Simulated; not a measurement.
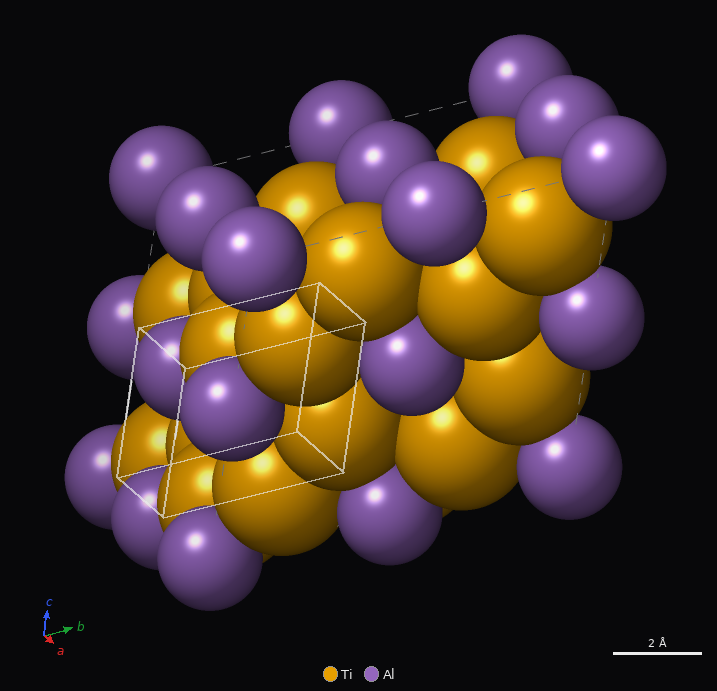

Drawn in the space-filling manner and seen slightly off an axis. The structure is repeated 2×2×2 times; solid lines mark one unit cell.

Ti3Al, a = 4.49 Å, b = 4.52 Å, c = 4.50 Å, α = 60.18°, β = 61.43°, γ = 60.50°.

Electronic-structure method: DFT PBEsol, scalar-relativistic, plane waves, PAW. Parameters: a kinetic-energy cutoff of 420 eV, a 10×10×10 sampling of the Brillouin zone, Gaussian smearing of 0.15 eV, collinear spins.

> What is the electronic character?

No gap: in this calculation bands cross the Fermi level.

> State the hydrostatic pressure.

The computed pressure is 19.8 GPa (compressed: it would expand). The stress isn't hydrostatic: its largest component is 21.4 GPa in size.

Starting structure: a structure listed in the Materials Project. The cell was then strained or its atoms displaced on purpose. It was the input of a calculation with the program.

At this level of theory the run's own cell isn't at rest (compressed, at 20 GPa and forces up to 9.6 eV/Å), so its distances can differ from those at equilibrium, the more so the softer the solid.

Timing: the PBEsol single point behind this (4 atoms in its input) took 3.1 min of wall time on 2 threads of Arm Neoverse V1, with a peak memory of 1.4 GiB. Launch command: `dft run input.yaml --threads 2 --pin off --max-ram 5120MiB --backend cpu --events-out ev --progress --plain --runs-dir out`. The host was shared, so the time is rough. The program was a development build.
